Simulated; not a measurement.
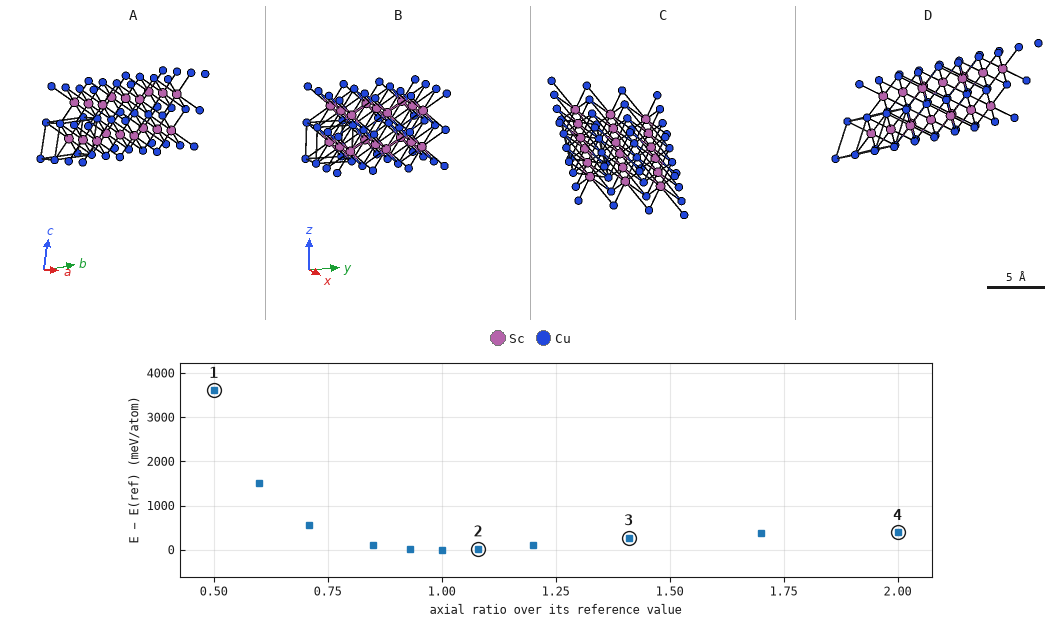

Energy scan for crystalline ScCu (Pm-3m), in which the ratio of the cell's length along [111] to its lengths across, counted as 1 for the reference, is changed at fixed volume (a trigonal path), with the atoms kept at their fractional coordinates. x, y and z are the Cartesian axes of the input. The frames are shuffled; the numbered points of the plot belong to them. A ball-and-stick model of the cell of the calculation, repeated 3 × 3 × 2 with one cell outlined, seen slightly off an axis.

All numbers below come from DFT r2SCAN, scalar-relativistic, plane waves, PAW. Settings: plane-wave cutoff 500 eV; k-point mesh 16 × 16 × 16; occupations gaussian; smearing width 0.15 eV; no spin polarisation. Energies (free energies at the smearing named) are counted from the cell as listed in its source, which wasn't relaxed.

> Match the frames to the points.

Point 1 is frame C (the relative ratio 0.50, 3607 meV/atom); 2 is frame B (the relative ratio 1.08, 19 meV/atom); 3 is frame A (the relative ratio 1.41, 271 meV/atom); 4 is frame D (the relative ratio 2.00, 390 meV/atom). The lowest computed point lies at the relative ratio 1.00 (0 meV/atom). The unrelaxed reference is under a pressure of −1.7 GPa. The distortion takes the space group from Pm-3m to R-3m, except for Fm-3m at 2.00. At the relative ratio 2.00 the cell of the drawing goes a 3.256 → 3.655 Å, b 3.256 → 3.655 Å, c 3.256 → 3.655 Å, α 90.0° → 60.0°, β 90.0° → 60.0°, γ 90.0° → 60.0°.

Time and hardware: 11 of the runs behind this (r2SCAN single point; inputs of 2 atoms) needed 21 to 59 s of wall time each (median 52 s), on one thread of Arm Neoverse N1. Launch command: `dft run input.yaml --threads 1 --pin off --max-ram 2560MiB --backend cpu --events-out ev --progress --plain --runs-dir out`. The hosts were shared, so the times are rough. The program was a development build.
